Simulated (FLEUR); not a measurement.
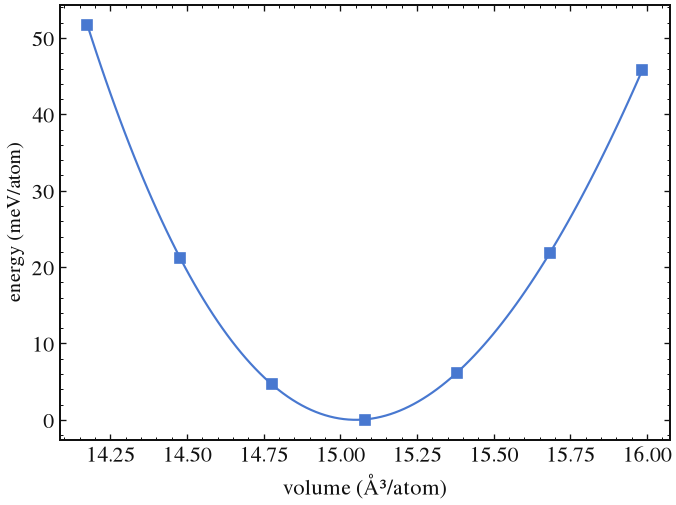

The figure shows the energy against volume.

How it was computed, with FLEUR MaX-R8.1 (later development tree): all-electron LAPW DFT, no spin polarisation; energies at scaled volumes of the given cell, shape and fractions fixed, counted from the fit's minimum, third-order Birch-Murnaghan fit. Level: PBEsol.

For which of these solids was it computed?
A. TiC, Fm-3m (No. 225)
B. As, Cmce (No. 64)
C. Pt, Fm-3m (No. 225)

Answer. C, Pt: energy from 0.04 meV/atom to 51.75 meV/atom, V0 15.05 Å³/atom, B0 287 GPa. The others give: TiC, energy from 0.34 meV/atom to 56.23 meV/atom, V0 9.891 Å³/atom, B0 268 GPa; As, energy from 0.08 meV/atom to 18.37 meV/atom, V0 22.34 Å³/atom, B0 70.7 GPa.

For As, limits of the calculation: the atomic fractions, and in a volume scan the shape, are frozen while scaling, which makes layered, chain and framework solids too stiff.

For Pt, limits of the calculation: spin-orbit coupling left out, heavy elements.
